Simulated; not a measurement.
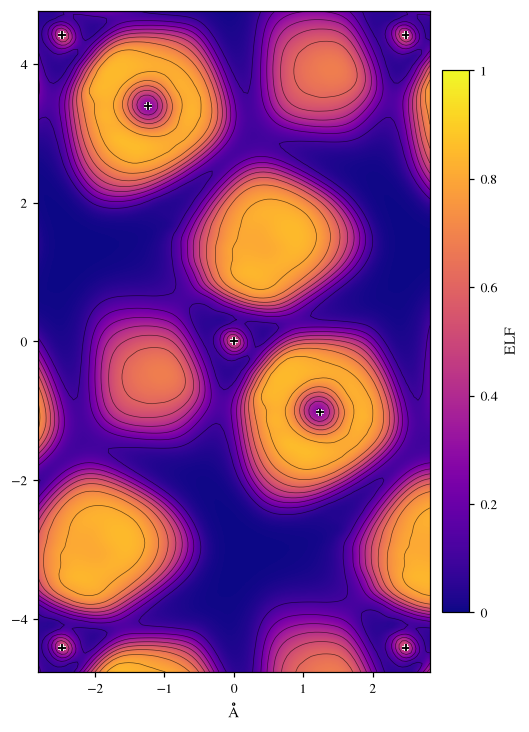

The electron localisation function on a plane through atoms (crosses mark nuclei in the plane).

Theory: DFT, r2SCAN, plane-wave PAW, default files, scalar-relativistic.

Candidates:
A. SiO2, a = 4.95 Å, b = 4.95 Å, c = 7.31 Å, α = 90.00°, β = 90.00°, γ = 90.00°. Space group I-42d; a cell that goes back to a database of computed crystals (as listed there, or changed since), not necessarily the ambient phase.
B. TiO2, a = 4.59 Å, b = 4.85 Å, c = 4.74 Å, α = 90.00°, β = 98.60°, γ = 90.00°. Space group P2₁/c; computed pressure about 22 GPa in this cell; computed without spin polarisation.
C. BN, a = 2.50 Å, b = 6.99 Å, c = 4.33 Å, α = 90.00°, β = 90.00°, γ = 90.00°. Space group Fmm2; a cell that goes back to a database of computed crystals (as listed there, or changed since), not necessarily the ambient phase.

**Which system is this?**

Candidate A: SiO2 on the (101̄) plane of the conventional cell, which holds Si and O. Si–O (1.61 Å): the ELF peaks at about 0.85 between the atoms (a shared but strongly polarised pair).

Cost: 3 timed runs behind this (inputs of 2 to 12 atoms) took 36 s to 1.9 min of wall time each, on one thread of Arm Neoverse V2. Launch command: `dft run input.yaml --threads 1 --pin off --max-ram 3072MiB --backend cpu --events-out ev --progress --plain --runs-dir out`. The hosts were shared, and the program was a development build.
